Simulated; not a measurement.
System: MoSi₂, space group I4/mmm, 3 atoms in the primitive cell.

```cif
data_structure
_symmetry_space_group_name_H-M 'P 1'
_symmetry_Int_Tables_number 1
_cell_length_a 4.5353
_cell_length_b 4.5353
_cell_length_c 4.5353
_cell_angle_alpha 138.684
_cell_angle_beta 138.684
_cell_angle_gamma 59.857
_cell_volume 40.25
loop_
_atom_site_label
_atom_site_type_symbol
_atom_site_fract_x
_atom_site_fract_y
_atom_site_fract_z
_atom_site_occupancy
Mo1 Mo 0.00000 0.00000 0.00000 1
Si1 Si 0.66700 0.66700 0.00000 1
Si2 Si 0.33300 0.33300 0.00000 1
```

r2SCAN, built-in PAW, spin-orbit coupling, no magnetisation, 9×9×9 k mesh, 500 eV cutoff, Fermi-Dirac smearing of 0.05 eV.

What does the calculation give for the electronic structure? The path is Γ–X–Y–Σ–Γ–Z–Σ1–N–P–Y1–Z|X–P.

A metal: 4 spinor bands cross the Fermi level along this path (the two partners of a degenerate pair count as two). The last band that the electron count would fill rises to 0.59 eV above the Fermi level between Γ and Z, leaving holes there, and the next band dips to 0.48 eV below it between Y1 and Z, holding electrons: an overlap of 1.08 eV. Bands cross the Fermi level on Γ–X, Σ–Γ, Γ–Z, Z–Σ1 and Y1–Z, and not on X–Y, Y–Σ, Σ1–N, N–P, P–Y1 and X–P. At Y1 the nearest levels lie 1.80 eV below and 2.08 eV above the Fermi level.

The PAW data sets were made with another functional. The k mesh is thin for a metal, so its Fermi level is uncertain. In reduced coordinates of the cell that was run, X is (0, 0, 0.5), Y is (−0.083, 0.083, 0.5), Σ is (−0.291, 0.291, 0.291), Z is (0.5, 0.5, −0.5), Σ1 is (0.291, 0.709, −0.291), N is (0, 0.5, 0), P is (0.25, 0.25, 0.25) and Y1 is (0.5, 0.5, −0.083).

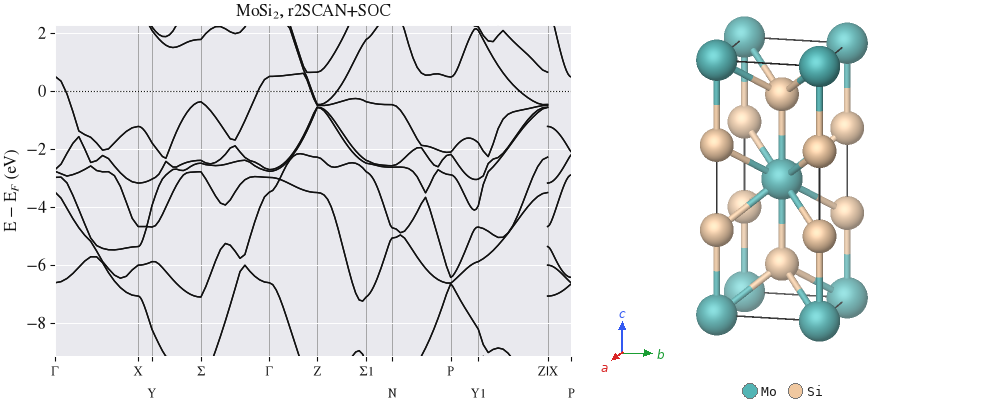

Band structure, beside the structure. Energies are counted from the Fermi level.

Timing: the r2SCAN band structure with spin-orbit coupling behind this (3 atoms in its input) needed 56 s (wall time) on 2 threads of Intel Xeon Platinum 8259CL (Skylake/Cascade Lake), with a peak memory of 0.8 GiB. Command: `dft run input.yaml --threads 2 --pin off --max-ram 5632MiB --backend cpu --events-out ev --progress --plain --runs-dir out`. The host was shared with other jobs. The program was a development build.
